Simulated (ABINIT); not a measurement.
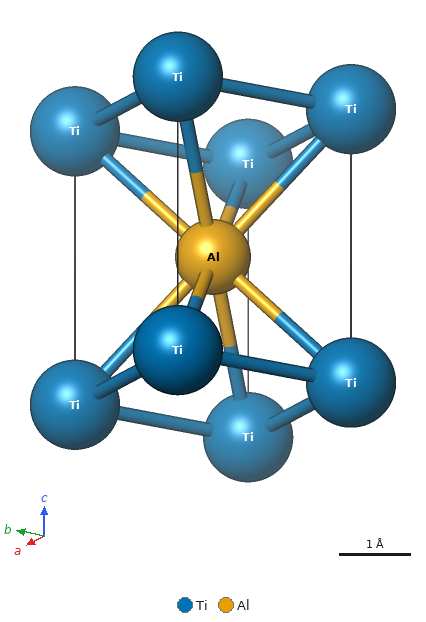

Figure 1. The input geometry (ball-and-stick view of the cell of the calculation, seen at an oblique angle). An atom can appear more than once, as a periodic image.

**Run report: TiAl, single-point calculation**

System: TiAl (2 atoms in the cell).
Method: Kohn-Sham DFT of a periodic cell, PBE, JTH PAW PBE v2.0, no spin polarisation (ABINIT 10.8.3).

The structure derives from an entry of the Crystallography Open Database.

### The input
```
# Pseudopotentials
pp_dirpath "./"
pseudos "Ti.GGA_PBE-JTH.xml, Al.GGA_PBE-JTH.xml"

# Structure
acell 3*1.0
rprim
     5.3617199334     0.0000000000     0.0000000000
     0.0000000000     5.3617199334     0.0000000000
     0.0000000000     0.0000000000     7.6705873125
ntypat 2
znucl 22 13
natom 2
typat 1 2
xcart
     0.0000000000     0.0000000000     0.0000000000
     1.4186500000     1.4186500000     2.0295500000 Angstrom

# Plane-wave basis
ecut 15.0
pawecutdg 30.0
pawxcdev 0

# k points
kptopt 1
ngkpt 9 9 7
nshiftk 1
shiftk 0.0 0.0 0.0

# Exchange and correlation
ixc 11

# Bands and occupations
nband 16
occopt 6
tsmear 0.00183747

# SCF cycle
nstep 100
tolvrs 1.0e-9

# Output
iomode 3
prtwf 0
prtden 0
prteig 0
prtebands 0
enunit 2
```

Machine: 1 thread of Arm Neoverse V1, 24 GiB of memory available, shared host.

Run as:
```bash
abinit run.abi > log 2>&1
```

### The program's output
```
.Version 10.8.3 of ABINIT
 Symmetries : space group P4/m m m (#123); Bravais tP (primitive tetrag.)
================================================================================
 Values of the parameters that define the memory need of the present run
     intxc =       0    ionmov =       0      iscf =      17    lmnmax =      18
     lnmax =       6     mgfft =      30  mpssoang =       3    mqgrid =    3001
     natom =       2  nloc_mem =       2    nspden =       1   nspinor =       1
    nsppol =       1      nsym =      16    n1xccc =       1    ntypat =       2
    occopt =       6   xclevel =       2
       mpw =         633          nfft =       12000          nkpt =          60
 PAW method is used; the additional fine FFT grid is defined by:
   mgfftf=        40    nfftf =     36000
================================================================================
================================================================================

--------------------------------------------------------------------------------
------------- Echo of variables that govern the present computation ------------
--------------------------------------------------------------------------------
 -outvars: echo values of preprocessed input variables --------
            acell      1.0000000000E+00  1.0000000000E+00  1.0000000000E+00 Bohr
              amu      4.78800000E+01  2.69815390E+01
             ecut      1.50000000E+01 Hartree
           enunit           2
                       outvar_i_n : Printing only first  50 k-points.
              ixc          11
                       outvar_i_n : Printing only first  50 k-points.
         kptrlatt        9    0    0      0    9    0      0    0    7
          kptrlen      4.82554794E+01
            natom           2
            nband          16
            ngfft          20      20      30
          ngfftdg          30      30      40
             nkpt          60
            nstep         100
             nsym          16
           ntypat           2
                       prtocc : prtvol=0, do not print more k-points.
           occopt           6
        pawecutdg      3.00000000E+01 Hartree
         pawxcdev           0
           prtden           0
        prtebands           0
           prteig           0
            prtwf           0
            rprim      5.3617199334E+00  0.0000000000E+00  0.0000000000E+00
                       0.0000000000E+00  5.3617199334E+00  0.0000000000E+00
                       0.0000000000E+00  0.0000000000E+00  7.6705873125E+00
          spgroup         123
           tolvrs      1.00000000E-09
           tsmear      1.83747000E-03 Hartree
            typat      1  2
           useylm           1
                       outvars : Printing only first  50 k-points.
           xangst      0.0000000000E+00  0.0000000000E+00  0.0000000000E+00
                       1.4186499990E+00  1.4186499990E+00  2.0295499986E+00
            xcart      0.0000000000E+00  0.0000000000E+00  0.0000000000E+00
                       2.6808599667E+00  2.6808599667E+00  3.8352936563E+00
             xred      0.0000000000E+00  0.0000000000E+00  0.0000000000E+00
                       5.0000000000E-01  5.0000000000E-01  5.0000000000E-01
            znucl       22.00000   13.00000

================================================================================

 chkinp: Checking input parameters for consistency.

================================================================================
== DATASET  1 ==================================================================

--- !DatasetInfo
iteration_state: {dtset: 1, }
dimensions: {natom: 2, nkpt: 60, mband: 16, nsppol: 1, nspinor: 1, nspden: 1, mpw: 633, }
cutoff_energies: {ecut:  15.0, pawecutdg:  30.0, }
electrons: {nelect:   1.50000000E+01, charge:   0.00000000E+00, occopt:   6.00000000E+00, tsmear:   1.83747000E-03, }
meta: {optdriver: 0, ionmov: 0, optcell: 0, iscf: 17, paral_kgb: 0, }
...

 Exchange-correlation functional for the present dataset will be:
  GGA: Perdew-Burke-Ernzerhof functional - ixc=11
  J.P.Perdew, K.Burke, M.Ernzerhof, PRL 77, 3865 (1996)

 Real(R)+Recip(G) space primitive vectors, cartesian coordinates (Bohr,Bohr^-1):
 R(1)=  5.3617199  0.0000000  0.0000000  G(1)=  0.1865073  0.0000000  0.0000000
 R(2)=  0.0000000  5.3617199  0.0000000  G(2)=  0.0000000  0.1865073  0.0000000
 R(3)=  0.0000000  0.0000000  7.6705873  G(3)=  0.0000000  0.0000000  0.1303681
 Unit cell volume ucvol=  2.2051436E+02 bohr^3
 Angles (23,13,12)=  9.00000000E+01  9.00000000E+01  9.00000000E+01 degrees

 Coarse grid specifications (used for wave-functions):

 getcut: wavevector=  0.0000  0.0000  0.0000  ngfft=  20  20  30
         ecut(hartree)=     15.000   => boxcut(ratio)=   2.13951

 Fine grid specifications (used for densities):

 getcut: wavevector=  0.0000  0.0000  0.0000  ngfft=  30  30  40
         ecut(hartree)=     30.000   => boxcut(ratio)=   2.11498

--- Pseudopotential description ------------------------------------------------
- pspini: atom type   1  psp file is ./Ti.GGA_PBE-JTH.xml
 Pseudopotential format is: paw10
 basis_size (lnmax)=  6 (lmn_size= 18), orbitals=   0   0   1   1   2   2
 Spheres core radius: rc_sph= 2.30802695
 Shapefunction is BESSEL type: shapef(r,l)=aa(1,l)*jl(q(1,l)*r)+aa(2,l)*jl(q(2,l)*r)
 Radius for shape functions =  2.01037111
 Compensation charge density is not taken into account in XC energy/potential

- pspini: atom type   2  psp file is ./Al.GGA_PBE-JTH.xml
 Pseudopotential format is: paw10
 basis_size (lnmax)=  4 (lmn_size=  8), orbitals=   0   0   1   1
 Spheres core radius: rc_sph= 1.90363307
 Shapefunction is SIN type: shapef(r)=[sin(pi*r/rshp)/(pi*r/rshp)]**2
 Radius for shape functions =  1.60786206
 Compensation charge density is not taken into account in XC energy/potential

   3.27651119E+02                                ecore*ucvol(ha*bohr**3)
--------------------------------------------------------------------------------

================================================================================

--- !BeginCycle
iteration_state: {dtset: 1, }
solver: {iscf: 17, nstep: 100, nline: 4, wfoptalg: 10, }
tolerances: {tolvrs: 1.00E-09, }
...

     iter   Etot(hartree)      deltaE(h)  residm     nres2
 ETOT  1  -59.882021504172    -5.988E+01 6.931E+00 6.226E+00
 ETOT  2  -60.790221565537    -9.082E-01 6.506E-02 7.931E-01
 ETOT  3  -60.785296538352     4.925E-03 1.817E-02 1.464E-01
 ETOT  4  -60.784944510815     3.520E-04 1.406E-02 8.782E-02
 ETOT  5  -60.784606837958     3.377E-04 2.654E-03 1.654E-03
 ETOT  6  -60.784613943367    -7.105E-06 7.237E-04 4.389E-04
 ETOT  7  -60.784612442870     1.500E-06 9.119E-04 8.486E-05
 ETOT  8  -60.784612165540     2.773E-07 2.277E-04 3.447E-06
 ETOT  9  -60.784612156471     9.069E-09 3.110E-04 2.800E-08
 ETOT 10  -60.784612156931    -4.601E-10 7.338E-05 8.484E-09
 ETOT 11  -60.784612156892     3.945E-11 1.887E-04 2.575E-10

 At SCF step   11       nres2   =  2.58E-10 < tolvrs=  1.00E-09 =>converged.

 Cartesian components of stress tensor (hartree/bohr^3)
  sigma(1 1)=  2.94913579E-05  sigma(3 2)=  0.00000000E+00
  sigma(2 2)=  2.94913579E-05  sigma(3 1)=  0.00000000E+00
  sigma(3 3)= -3.93334741E-06  sigma(2 1)=  0.00000000E+00

--- !ResultsGS
iteration_state: {dtset: 1, }
comment   : Summary of ground state results
lattice_vectors:
- [  5.3617199,   0.0000000,   0.0000000, ]
- [  0.0000000,   5.3617199,   0.0000000, ]
- [  0.0000000,   0.0000000,   7.6705873, ]
lattice_lengths: [   5.36172,    5.36172,    7.67059, ]
lattice_angles: [ 90.000,  90.000,  90.000, ] # degrees, (23, 13, 12)
lattice_volume:   2.2051436E+02
convergence: {deltae:  3.945E-11, res2:  2.575E-10, residm:  1.887E-04, diffor: null, }
etotal    :  -6.07846122E+01
entropy   :   0.00000000E+00
fermie    :   3.06143760E-01
cartesian_stress_tensor: # hartree/bohr^3
- [  2.94913579E-05,   0.00000000E+00,   0.00000000E+00, ]
- [  0.00000000E+00,   2.94913579E-05,   0.00000000E+00, ]
- [  0.00000000E+00,   0.00000000E+00,  -3.93334741E-06, ]
pressure_GPa:  -5.3987E-01
xred      :
- [  0.0000E+00,   0.0000E+00,   0.0000E+00, Ti]
- [  5.0000E-01,   5.0000E-01,   5.0000E-01, Al]
cartesian_forces: # hartree/bohr
- [ -0.00000000E+00,  -0.00000000E+00,  -0.00000000E+00, ]
- [ -0.00000000E+00,  -0.00000000E+00,  -0.00000000E+00, ]
force_length_stats: {min:   0.00000000E+00, max:   0.00000000E+00, mean:   0.00000000E+00, }
...

 Integrated electronic density in atomic spheres:
 ------------------------------------------------
 Atom  Sphere_radius  Integrated_density
    1        2.30803         10.18601187
    2        1.90363          0.77398276

================================================================================

 ----iterations are completed or convergence reached----

 Mean square residual over all n,k,spin=   33.869E-08; max=  18.867E-05
 reduced coordinates (array xred) for    2 atoms
       0.000000000000      0.000000000000      0.000000000000
       0.500000000000      0.500000000000      0.500000000000
 rms dE/dt=  0.0000E+00; max dE/dt=  0.0000E+00; dE/dt below (all hartree)
    1       0.000000000000      0.000000000000      0.000000000000
    2       0.000000000000      0.000000000000      0.000000000000

 cartesian coordinates (angstrom) at end:
    1      0.00000000000000     0.00000000000000     0.00000000000000
    2      1.41864999903739     1.41864999903739     2.02954999863147

 cartesian forces (hartree/bohr) at end:
    1     -0.00000000000000    -0.00000000000000    -0.00000000000000
    2     -0.00000000000000    -0.00000000000000    -0.00000000000000
 frms,max,avg= 0.0000000E+00 0.0000000E+00   0.000E+00  0.000E+00  0.000E+00 h/b

 cartesian forces (eV/Angstrom) at end:
    1     -0.00000000000000    -0.00000000000000    -0.00000000000000
    2     -0.00000000000000    -0.00000000000000    -0.00000000000000
 frms,max,avg= 0.0000000E+00 0.0000000E+00   0.000E+00  0.000E+00  0.000E+00 e/A
 length scales=  1.000000000000  1.000000000000  1.000000000000 bohr
              =  0.529177210544  0.529177210544  0.529177210544 angstroms
 Fermi (or HOMO) energy (hartree) =   0.30614   Average Vxc (hartree)=  -0.38954
 Eigenvalues (hartree) for nkpt=  60  k points:
 kpt#   1, nband= 16, wtk=  0.00176, kpt=  0.0000  0.0000  0.0000 (reduced coord)
  -1.77495   -0.90789   -0.89176   -0.89176   -0.02558    0.23843    0.27535    0.29469
   0.38401    0.38401    0.42559    0.53344    0.60781    0.60781    0.63872    0.82192
      occupation numbers for kpt#   1
   2.00000    2.00000    2.00000    2.00000    2.00000    2.00000    2.00000    2.00000
   0.00000    0.00000    0.00000    0.00000    0.00000    0.00000    0.00000    0.00000
 prteigrs : prtvol=0 or 1, do not print more k-points.

 Fermi (or HOMO) energy (eV) =   8.33060   Average Vxc (eV)= -10.59988
 Eigenvalues (   eV  ) for nkpt=  60  k points:
 kpt#   1, nband= 16, wtk=  0.00176, kpt=  0.0000  0.0000  0.0000 (reduced coord)
 -48.29883  -24.70492  -24.26600  -24.26600   -0.69601    6.48790    7.49278    8.01903
  10.44958   10.44958   11.58095   14.51575   16.53924   16.53924   17.38056   22.36552
 prteigrs : prtvol=0 or 1, do not print more k-points.

--- !EnergyTerms
iteration_state     : {dtset: 1, }
comment             : Components of total free energy in Hartree
kinetic             :  8.60354482534997E+00
hartree             :  1.61679204664721E+01
xc                  : -4.31930008406617E+00
Ewald energy        : -3.98208456200220E+01
psp_core            :  1.48584938072473E+00
local_psp           : -4.33658234633691E+01
PAW spherical_terms :  4.64069578683911E-01
internal            : -6.07845849162266E+01
'-kT*entropy'       : -1.60258279638748E-05
total_energy        : -6.07846009420546E+01
total_energy_eV     : -1.65403325404207E+03
...

--- !EnergyTermsDC
iteration_state     : {dtset: 1, }
comment             : '"Double-counting" decomposition of free energy'
band_energy         : -7.52452205788133E+00
Ewald energy        : -3.98208456200220E+01
psp_core            :  1.48584938072473E+00
xc_dc               : -1.57584480070280E+01
PAW spherical_terms :  8.33370173143000E-01
internal            : -6.07845961310636E+01
'-kT*entropy'       : -1.60258279638748E-05
total_energy_dc     : -6.07846121568916E+01
total_energy_dc_eV  : -1.65403355921333E+03
...

--- !EnergyTermsWithPAWCore
iteration_state     : {dtset: 1, }
comment             : 'Components of total free energy, including PAW core contributions'
Total energy        : -1.09666180086296E+03
Total energy DC     : -1.09666181207780E+03
Total energy (eV)   : -2.98416878444951E+04
Total energy DC (eV): -2.98416881496664E+04
...

 Cartesian components of stress tensor (hartree/bohr^3)
  sigma(1 1)=  2.94913579E-05  sigma(3 2)=  0.00000000E+00
  sigma(2 2)=  2.94913579E-05  sigma(3 1)=  0.00000000E+00
  sigma(3 3)= -3.93334741E-06  sigma(2 1)=  0.00000000E+00

-Cartesian components of stress tensor (GPa)         [Pressure= -5.3987E-01 GPa]
- sigma(1 1)=  8.67665706E-01  sigma(3 2)=  0.00000000E+00
- sigma(2 2)=  8.67665706E-01  sigma(3 1)=  0.00000000E+00
- sigma(3 3)= -1.15723076E-01  sigma(2 1)=  0.00000000E+00

== END DATASET(S) ==============================================================
================================================================================

 -outvars: echo values of variables after computation  --------
            acell      1.0000000000E+00  1.0000000000E+00  1.0000000000E+00 Bohr
           etotal     -6.0784612157E+01
            fcart     -0.0000000000E+00 -0.0000000000E+00 -0.0000000000E+00
                      -0.0000000000E+00 -0.0000000000E+00 -0.0000000000E+00
            rprim      5.3617199334E+00  0.0000000000E+00  0.0000000000E+00
                       0.0000000000E+00  5.3617199334E+00  0.0000000000E+00
                       0.0000000000E+00  0.0000000000E+00  7.6705873125E+00
           strten      2.9491357913E-05  2.9491357913E-05 -3.9333474117E-06
                       0.0000000000E+00  0.0000000000E+00  0.0000000000E+00
           xangst      0.0000000000E+00  0.0000000000E+00  0.0000000000E+00
                       1.4186499990E+00  1.4186499990E+00  2.0295499986E+00
             xred      0.0000000000E+00  0.0000000000E+00  0.0000000000E+00
                       5.0000000000E-01  5.0000000000E-01  5.0000000000E-01
 Calculation completed.
```

### Key numbers

```json
{"quantity": "outcome", "value": "converged"}
{"quantity": "space group (tolerance 0.01 Å)", "value": "P4/mmm (123)"}
{"quantity": "electrons treated", "value": "15"}
{"quantity": "free energy", "value": "−1654.0336 eV"}
{"quantity": "Fermi energy", "value": "8.331 eV"}
{"quantity": "gap on the k-point mesh", "value": "none (metallic)"}
{"quantity": "pressure", "value": "−0.54 GPa"}
{"quantity": "largest force (length of the vector)", "value": "under 0.001 eV/Å"}
{"quantity": "wall time", "value": "18 s"}
{"quantity": "peak memory", "value": "0.1 GiB"}
```
